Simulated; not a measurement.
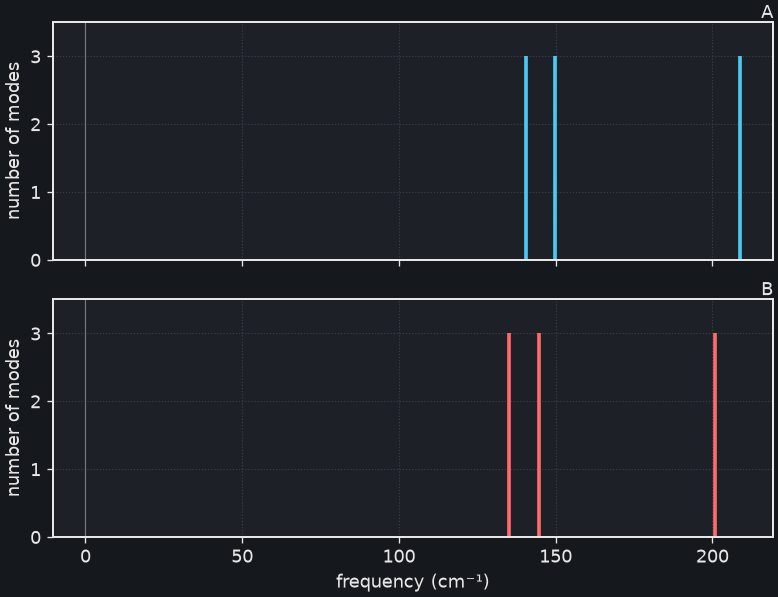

The figure compares two calculations of the zone-centre optical phonon frequencies (the three acoustic modes are left out). The first is for YPd₃, space group Pm-3m (No. 221).

Structure:
```xyz
4
Lattice="4.0301 0.0000 0.0000 0.0000 4.0301 0.0000 0.0000 0.0000 4.0301" Properties=species:S:1:pos:R:3 pbc="T T T"
Y     0.0000    0.0000    0.0000
Pd    0.0000    2.0151    2.0151
Pd    2.0151    0.0000    2.0151
Pd    2.0151    2.0151    0.0000
```

Method: harmonic phonon frequencies at the zone centre with atoms at rest in the given cell, without the long-range term of polar modes, the three translations left out, imaginary frequencies are negative; plane waves with PAW datasets, Γ-centred k mesh. Level: PBEsol, no spin polarisation.

- wave cutoff: 420 eV
- k mesh: 10×10×10
- occupations: Fermi–Dirac
- smearing width: 0.15 eV
- volume relative to the relaxed cell: 0.98
- phonon method: linear response

In the second, the cell is compressed by 1.7 % in volume, to 16.08 Å³/atom.

Q: Which of A and B is the second calculation, and what did the change do?

A: A. The highest mode rises from 200.9 to 208.9 cm⁻¹ (+4.0 %) and the lowest optical mode rises from 135.0 to 140.6 cm⁻¹ (+4.1 %). The shift of the highest mode amounts to a Grüneisen parameter of 2.27.

For both, limits of the calculation: metal sensitive to the k mesh.

Of two timed runs behind this (PBEsol phonon), the shorter took 4.2 min of wall time and the longer 4.3 min, on one thread of Arm Neoverse V1. Launch command: `dft run input.yaml --threads 1 --pin off --max-ram 3072MiB --backend cpu --events-out ev --progress --plain --runs-dir out`. The hosts were shared, so the times are rough. The program was a development build.
